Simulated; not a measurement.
**La₄Gd₄HBr₈O₈ (cell with a defect): density, localisation and related maps**

Input

```
crystal:
  lattice:
    - [0.0, 7.9764480553, 0.0]
    - [-7.9764480553, 0.0, 0.0]
    - [3.9882240276, -3.9882240276, 7.704013079]
  atoms:
    - { symbol: Br, position: [0.5880548738, 0.5721673935, 0.6513129764] }
    - { symbol: Br, position: [0.0722586219, 0.5722586219, 0.6445172438] }
    - { symbol: Br, position: [0.5720110337, 0.0723846645, 0.648441471] }
    - { symbol: Br, position: [0.0722586219, 0.0722586219, 0.6445172438] }
    - { symbol: Br, position: [0.175923931, 0.675923931, 0.3518478619] }
    - { symbol: Br, position: [0.675923931, 0.675923931, 0.3518478619] }
    - { symbol: Br, position: [0.1670665476, 0.1833960584, 0.3464981508] }
    - { symbol: Br, position: [0.6662000817, 0.172576067, 0.3417850847] }
    - { symbol: Gd, position: [0.3245450271, 0.3245450271, 0.1490900541], spin: 7.54 }
    - { symbol: Gd, position: [0.8245450271, 0.3245450271, 0.1490900541], spin: 7.54 }
    - { symbol: Gd, position: [0.3245450271, 0.8245450271, 0.1490900541], spin: 7.54 }
    - { symbol: Gd, position: [0.8245450271, 0.8245450271, 0.1490900541], spin: 7.54 }
    - { symbol: La, position: [0.921743156, 0.421743156, 0.843486312] }
    - { symbol: La, position: [0.421743156, 0.421743156, 0.843486312] }
    - { symbol: La, position: [0.921743156, 0.921743156, 0.843486312] }
    - { symbol: La, position: [0.421743156, 0.921743156, 0.843486312] }
    - { symbol: O, position: [0.502764882, 0.252764882, 0.0055297641] }
    - { symbol: O, position: [0.002764882, 0.252764882, 0.0055297641] }
    - { symbol: O, position: [0.502764882, 0.752764882, 0.0055297641] }
    - { symbol: O, position: [0.002764882, 0.752764882, 0.0055297641] }
    - { symbol: O, position: [0.252764882, 0.502764882, 0.0055297641] }
    - { symbol: O, position: [0.752764882, 0.502764882, 0.0055297641] }
    - { symbol: O, position: [0.252764882, 0.002764882, 0.0055297641] }
    - { symbol: O, position: [0.752764882, 0.002764882, 0.0055297641] }
    - { symbol: H, position: [0.5079063791, 0.2539340345, 0.5059384362] }
  host:
    lattice:
      - [3.9882240276, 0.0, 0.0]
      - [0.0, 3.9882240276, 0.0]
      - [0.0, 0.0, 7.704013079]
    atoms:
      - { symbol: Br, position: [0.5, 0.5, 0.6445172438] }
      - { symbol: Br, position: [0.0, 0.0, 0.3518478619] }
      - { symbol: Gd, position: [0.5, 0.5, 0.1490900541] }
      - { symbol: La, position: [0.0, 0.0, 0.843486312] }
      - { symbol: O, position: [0.5, 0.0, 0.0055297641] }
      - { symbol: O, position: [0.0, 0.5, 0.0055297641] }
basis:
  ecutwfc: 420
  xc_grid: 2
kpoints:
  mp_grid: { grid: [2, 2, 2], shift: [0.0, 0.0, 0.0] }
hamiltonian:
  xc: pbesol
  hubbard: { sites: [{ species: Gd, l: f, u_eff: 7.0 }] }
scf:
  occupations: { method: gaussian, width: 0.02 }
  lower_state_search: "off"
output:
  forces: true
  stress: false
  eigenvalues: true
  populations: true
  hubbard: { sites: [{ species: Gd, l: f }] }
  charged_corrections: { defect_position: [0.5, 0.25, 0.5] }
  write_density: true
  write_potential: true
  elf: true
  volumetric_format: npy
magnetization:
  spin_polarized: true
relax:
  adjacent_minimum: "off"
  f_tol: 0.03
  max_steps: 40
```

Command:

```sh
dft run input.yaml --threads 8 --pin off --max-ram 14336MiB --backend cpu --events-out ev --progress --plain --runs-dir out
```

The fields are those of the run's last geometry, not of the input's.

The SCF solution may not be the lowest one; Hubbard U of 7 eV on Gd f only; spin-polarised.

Level of theory: DFT PBEsol+U, scalar-relativistic, plane waves, PAW.

The density is the valence pseudo-density of a PAW calculation; it isn't the true density close to the nuclei.

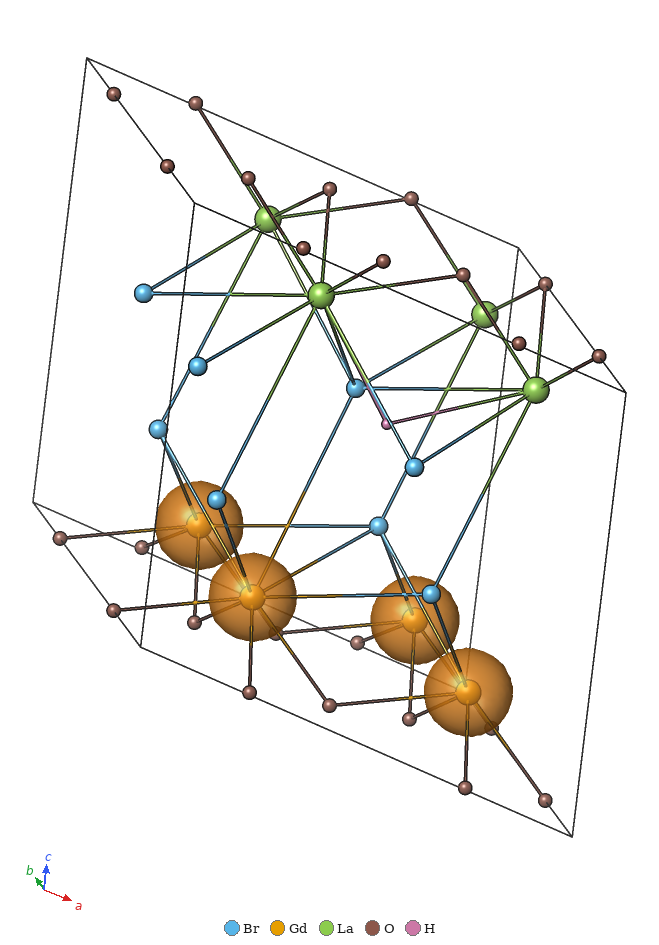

Figure 1. Isosurface of the spin density at +1 e/Å³ (orange), seen slightly off an axis. Sticks mark near contacts.

Q: Which atoms carry the moments, and with what signs?

A: The spin density sits on Gd: +6.9 μB (×4) in one cell of 25 atoms: parallel moments (a ferromagnetic arrangement) in this solution. The cell of the calculation (25 atoms) carries 28.0 μB of net spin moment.

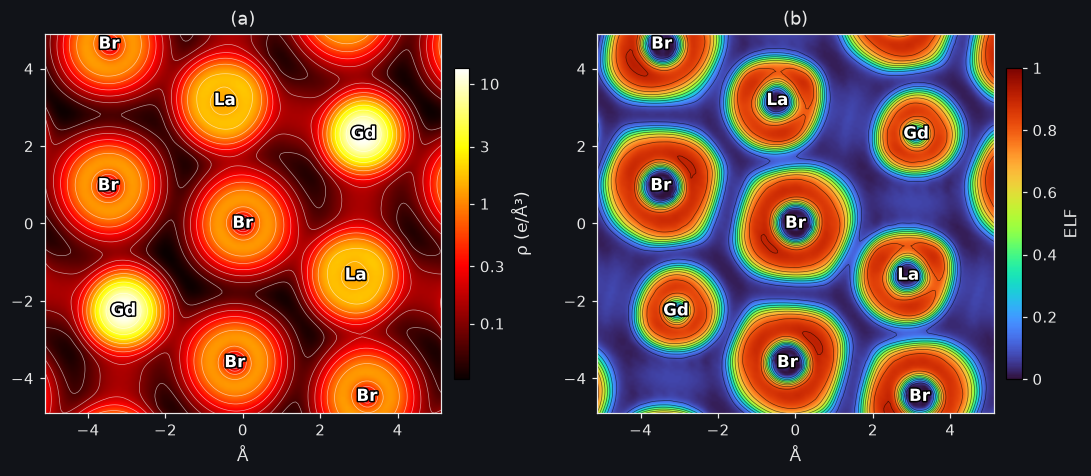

Figure 2. (a) valence charge density (pseudo); (b) ELF on the (11̄0) plane of the calculation cell.

Q: Describe what can be read from this map.

A: Atoms in the plane: Br, Gd and La. La–Br (3.15 Å): ρ at the midpoint is about 0.17 e/Å³; the ELF is about 0.15 at the midpoint (no shared electron pair shows on this line). Gd–Br (3.17 Å): the density is about 0.15 e/Å³ at the midpoint; the ELF is about 0.15 at the midpoint (no shared electron pair shows on this line). La–Br (3.21 Å): ρ at the midpoint is about 0.16 e/Å³; the ELF is about 0.15 at the midpoint: no shared electron pair shows on this line. Between the atoms the lowest density in this plane is 0.03 e/Å³. The features right at Gd and La lie inside the PAW spheres, where the map follows smoothed inner orbitals and isn't to be read closely.

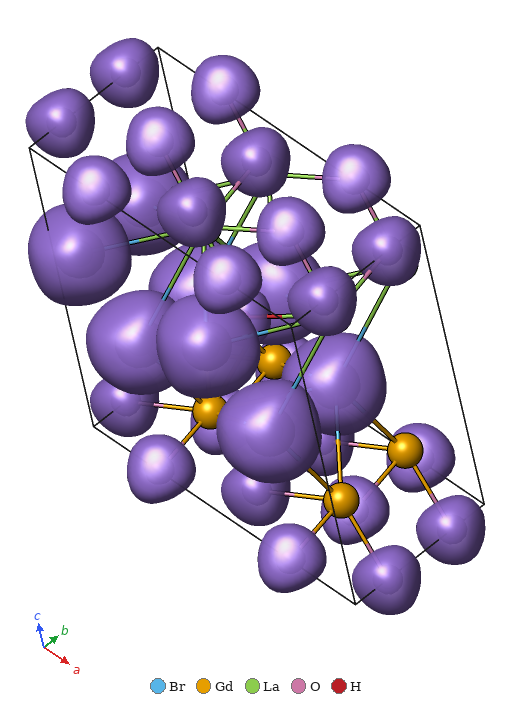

Figure 3. Isosurface of the ELF at 0.7 (purple), seen slightly off an axis. Only the valence region is drawn (cores and ρ < 0.01 e/Å³ removed). Sticks mark near contacts.

Q: What do the ELF domains correspond to?

A: The surface consists of one region around a hydrogen nucleus, eight regions wrapped around Br (the valence shell of each) and eight regions wrapped around O (the valence shell of each), counted in one cell of 25 atoms. Any copies at cell faces, edges or corners count once. Profiles from the grid: Gd–O (2.27 Å): the ELF peaks at about 0.85 in the valence shell of O, 0.6 Å from its nucleus, and drops to about 0.15 between the two atoms (no localised pair shows between them). La–O (2.34 Å): the ELF peaks at about 0.80 in the valence shell of O, 0.6 Å from its nucleus, and drops to about 0.25 between the two atoms: no localised pair shows between them.

Cost: the PBEsol+U relaxation behind this (25 atoms in its input) needed 2.7 min of wall time on 8 threads of AMD EPYC 9R45 (Zen 5), with a peak memory of 5 GiB. The machine was shared, so the time is rough. The program was a development build.
